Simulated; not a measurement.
```
Ga Se
1.0
     3.81604    0.00000    0.00000
    -1.90802    3.30478    0.00000
     0.00000    0.00000   18.75004
Ga Se
4 4
Direct
  0.33333 0.66667 0.18416
  0.66667 0.33333 0.68416
  0.33333 0.66667 0.31584
  0.66667 0.33333 0.81584
  0.33333 0.66667 0.62166
  0.66667 0.33333 0.12166
  0.33333 0.66667 0.87834
  0.66667 0.33333 0.37834
```

Space group P6₃/mmc; a structure taken from a database or generated by program, which may or may not match a known phase; changed on purpose from its base cell (volume × 1.03, shape and atoms relaxed).

These are results of DFT PBE, scalar-relativistic, plane waves, PAW, not measurements.

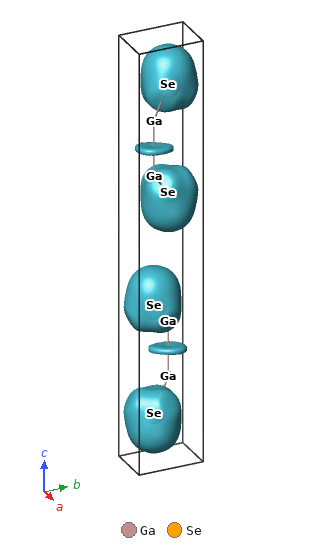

GaSe. Isosurface of the ELF at 0.65 (cyan), seen slightly off an axis. Core shells and regions of very low density are left out. Sticks mark near contacts.

Core electrons are frozen (PAW), and the valence fields are smoothed inside the atomic spheres.

Identify the bonds, lone pairs and shells in this picture.

The ELF exceeds this value in two regions between bonded Ga–Ga atoms (shared pairs) and four regions on Se in which the atom's valence shell and bonds are merged, counted in one cell of 8 atoms. Any copies at cell faces, edges or corners count once. Along the contacts the grid gives the following. Ga–Ga (2.47 Å): the ELF peaks at about 0.70 between the atoms. Ga–Se (2.50 Å): the ELF is about 0.70 at the midpoint.

Run time: a run of the PBE fixed-volume relaxation behind this (8 atoms in its input) took 4.6 min (wall time) on one thread of AMD EPYC 7R43 (Zen 3), with a peak memory of 0.81 GiB. The command was `dft run input.yaml --threads 1 --pin off --max-ram 2560MiB --backend cpu --events-out ev --progress --plain --runs-dir out`. The host was shared, and the program was a development build.
